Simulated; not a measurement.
Zn$_{24}$S$_{24}$O: several calculations on one system

### Relaxation

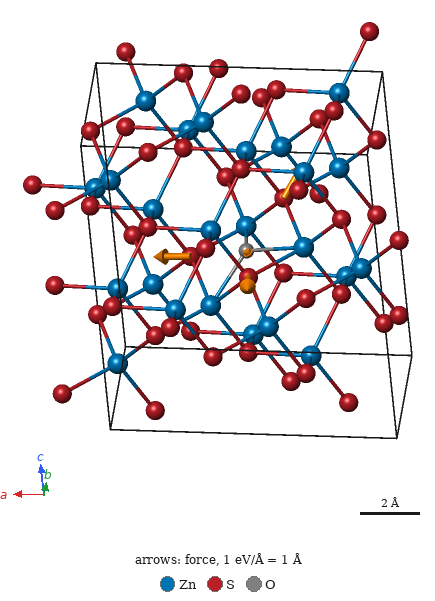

Starting geometry of a defect cell of composition Zn$_{24}$S$_{24}$O with the computed forces as orange arrows. A ball-and-stick model of the cell of the calculation (origin shifted), seen from a free direction.

Case: O interstitial, charge +0, atoms relaxed at the host's cell.

All numbers below come from DFT PBE, scalar-relativistic, plane waves, PAW. Settings: plane-wave cutoff 420 eV; k-point mesh 2 × 2 × 2; occupations gaussian; smearing width 0.01 eV; mesh shifted by (0.5, 0.5, 0.5); no spin polarisation; atoms relaxed in a fixed cell; force threshold 0.025 eV/Å; at most 45 steps.

**What follows when this structure is relaxed?**

It isn't relaxed: the largest force vector, on S atoms, is 1.45 eV/Å. The final displacements follow the starting forces only in part (cosine between the two patterns 0.57). The energy falls by 0.856 eV per cell of the calculation in 6 accepted moves (7 points after the start). The largest force component goes from 1.4 to 0.022 eV/Å. 1 step only repeated the SCF at the same geometry. The largest move is that of the O atom, 0.56 Å along [−1 −1 −1]. Largest moves by element: O 0.56 Å, S 0.27 Å, Zn 0.23 Å. The lattice vectors keep their values. Near-neighbour distances that change, for instance: O–S 2.245 → 2.666 Å, O–Zn 2.265 → 1.991 Å, S–Zn 2.356 → 2.441 Å, S–Zn 2.356 → 2.308 Å. Among the angles between lasting bonds that change: Zn–S–Zn 109.3° → 90.0°, S–Zn–O 148.9° → 165.3°, S–Zn–O 58.1° → 73.2°.

### Relaxation

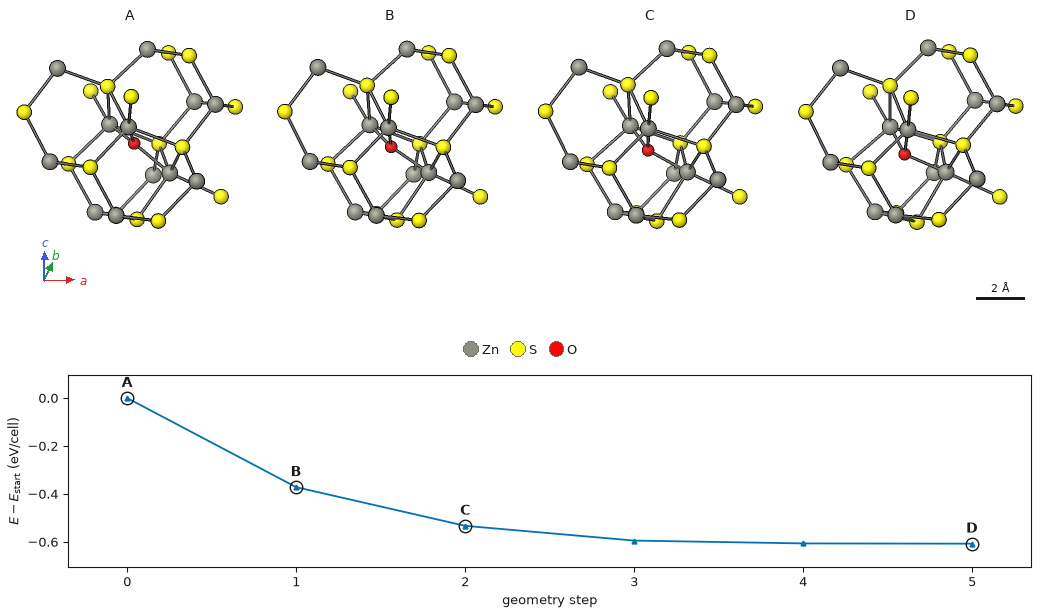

Frames of a relaxation of a defect cell of composition Zn24S24O (cell charge −2), marked on the history of the run. A ball-and-stick model of the atoms within 5.0 Å of the atom that moves most (axes of the cell of the calculation (origin shifted)), seen from a free direction.

Case: O interstitial, charge -2, atoms relaxed at the host's cell.

Computed with DFT PBE, scalar-relativistic, plane waves, PAW. Settings: plane-wave cutoff 420 eV; k-point mesh 2 × 2 × 2; occupations gaussian; smearing width 0.01 eV; mesh shifted by (0.5, 0.5, 0.5); no spin polarisation; atoms relaxed in a fixed cell; force threshold 0.025 eV/Å; at most 45 steps.

Describe the path.

Over 5 geometry steps the energy falls by 0.607 eV per cell of the calculation. The largest force component goes from 0.93 to 0.015 eV/Å. The atom that moves furthest is the O atom (0.61 Å along [−1 −1 −1]). Largest moves by element: O 0.61 Å, Zn 0.16 Å, S 0.11 Å. The cell doesn't change. Near-neighbour distances that change, for instance: S–Zn 2.441 → 2.560 Å, S–Zn 2.406 → 2.448 Å, O–Zn 1.991 → 1.954 Å, S–Zn 2.327 → 2.289 Å. Bond angles that change, for instance: S–Zn–O 165.3° → 178.7°, S–Zn–O 93.3° → 82.3°, S–Zn–O 73.2° → 84.0°. The run took 4.4 min on 4 threads of Arm Neoverse V1, on a shared host, peak memory 2.7 GiB. From step 0 to 1: the O atom moves most (0.19 Å), energy −0.371 eV per cell of the calculation. From step 1 to 2: the O atom moves most (0.19 Å), energy −0.161 eV per cell of the calculation. From step 2 to 5: the O atom moves most (0.22 Å), energy −74.4 meV per cell of the calculation.

```
step  E − E(0), meV/atom  largest force component, eV/Å
   0                0.00                         0.9349
   1               -7.58                         0.6409
   2              -10.87                         0.2485
   3              -12.13                         0.1417
   4              -12.37                         0.0575
   5              -12.39                         0.0154
```

Limits of the set-up: the cell is charged, on a uniform background, and energies carry no finite-size correction.

### Defect

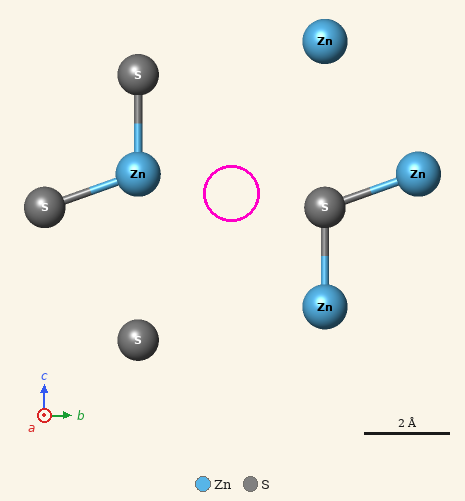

Perfect ZnS. The picture is a ball-and-stick view of the atoms within 4.6 Å of one point, in a slice 3.4 Å thick across the line of sight, seen along the a axis.

These are results of DFT PBE, scalar-relativistic, plane waves, PAW, not measurements. Set-up: plane-wave cutoff 420 eV; k-point mesh 2 × 2 × 2; occupations gaussian; smearing width 0.01 eV; mesh shifted by (0.5, 0.5, 0.5); no spin polarisation. The cell is small and the k-mesh coarse, so the numbers are rough. The axes drawn are those of the host's conventional cell.

An extra oxygen atom is put between the host's atoms (an interstitial) at the ringed place, in charge state 0. The supercell has 48 sites, and the atoms are relaxed at the host's cell.

### How do the neighbours respond?

The O atom starts with 3 S at 2.25 Å, 3 Zn at 2.26 Å around its place and ends with 3 Zn at 1.99 Å. Of the host's atoms, a sulfur atom moves furthest from its site, by 0.28 Å. The O atom itself moves about 0.57 Å from where it was put, the exact value depending on how a shift of the host is counted. Relaxing the atoms from the host's sites lowers the energy by 0.86 eV. At a tolerance of 0.02 Å the relaxed supercell has space group R3.

The relaxed defect, seen from the same direction:

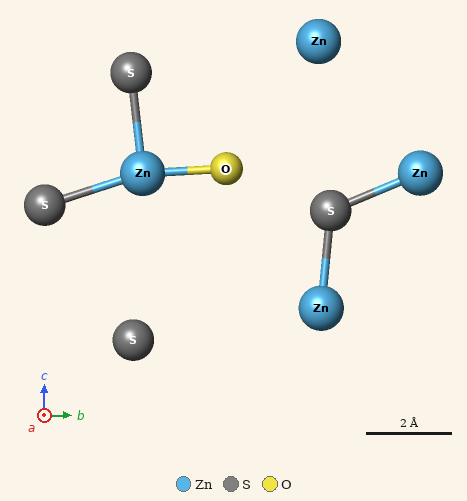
